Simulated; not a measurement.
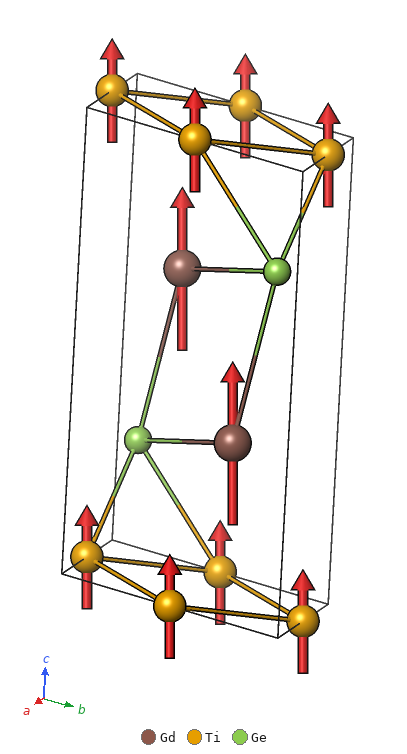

This ball-and-stick model is shown slightly off an axis. The edges of the cell (the run's own, in a reduced setting) are marked. Arrows are the site magnetic moments above 0.25 μB; longer means larger, and red and blue are up and down (without spin-orbit coupling the axis itself is arbitrary).

This is the state reached for GdTiGe. Theory: DFT PBE, scalar-relativistic, plane waves, PAW. Numerical settings: an energy cutoff of 420 eV, k-points about 0.22 Å⁻¹ apart, Gaussian smearing of 0.05 eV, collinear spins.

Q: Classify the order and state the moments.

A: Ferromagnetic (within this cell). Site moments: 2 Gd +7.2 μB and 2 Ti +0.8 μB. The net spin moment of the whole cell is 17.5 μB, including what lies between the atoms and on sites without an arrow.

The structure was taken from a structure as deposited in the Crystallography Open Database. It is drawn as it came out of a relaxation with DFT PBE, scalar-relativistic, plane waves, PAW.

The PBE cell relaxation behind this (6 atoms in its input) needed 8.7 min on 4 threads of Arm Neoverse N1, with a peak memory of 1.9 GiB. The command was `dft run input.yaml --threads 4 --pin off --max-ram 8192MiB --backend cpu --events-out ev --progress --plain --runs-dir out`. The host was shared, and the program was a development build.
